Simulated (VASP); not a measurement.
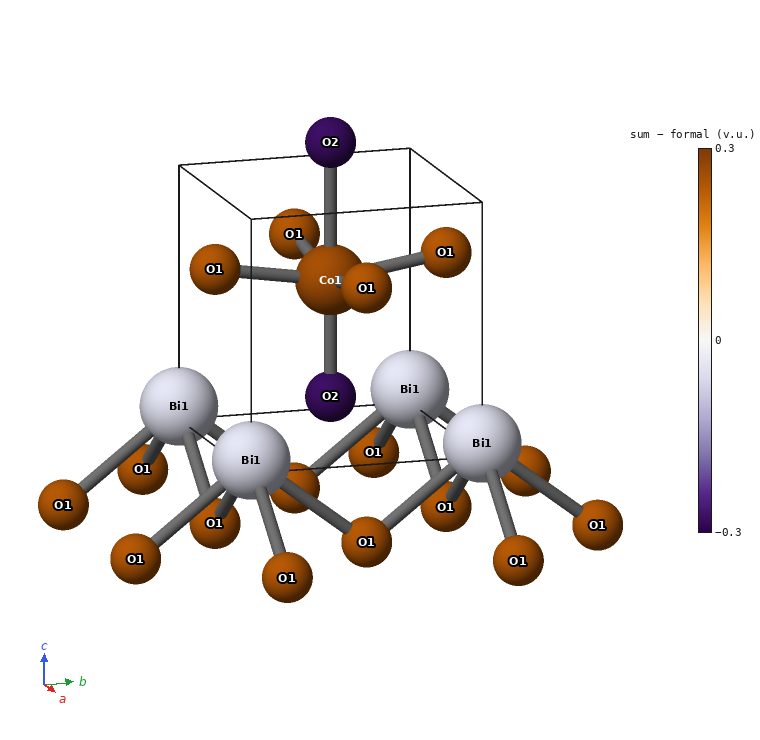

Atoms of CoBiO3 (P4mm) coloured by their computed bond-valence sum less the size of their formal valence (view slightly off an axis).

Bond valence s = exp((R0 − d)/b), R0 fitted to published crystal structures with b = 0.37 Å; R0 in Å: Bi3+–O 2.076; Co3+–O 1.685.

The cell is taken from a cell listed in the Materials Project, as set up for an electronic-structure calculation.

```
Bi Co O
1.0
     3.72444    0.00000    0.00000
     0.00000    3.72444    0.00000
     0.00000    0.00000    4.02083
Bi Co O
1 1 3
Direct
  0.00000 0.00000 0.05096
  0.50000 0.50000 0.62281
  0.00000 0.50000 0.69608
  0.50000 0.50000 0.16257
  0.50000 0.00000 0.69608
```

Site labels: Bi1 at 0.000, 0.000, 0.051; Co1 at 0.500, 0.500, 0.623; O1 at 0.000, 0.500, 0.696; O2 at 0.500, 0.500, 0.163.

> Give the sums of all sites.

```tsv
site	x, y, z	formal valence	bond-valence sum	difference
Bi1	0.000, 0.000, 0.051	+3	2.95	-0.05
Co1	0.500, 0.500, 0.623	+3	3.26	0.26
O1	0.000, 0.500, 0.696	−2	2.24	0.24
O2	0.500, 0.500, 0.163	−2	1.72	-0.28
```

> Is the structure strained by this measure?

The global instability index (root mean square of the differences over all atoms) is 0.23 v.u.: above 0.2, which by the usual rule of thumb marks a strained structure, or a parameter that doesn't suit the bond. The cell was not relaxed for this table, and a volume that is off by a few per cent shifts all sums together.

The PBE single point behind this (5 atoms in its input) took 4.5 min of wall time on one MPI rank of Intel Xeon Platinum 8375C (Ice Lake). Launch command: `mpirun -np 1 vasp_std > vasp.out`. The host was shared with other jobs, which can slow a run.
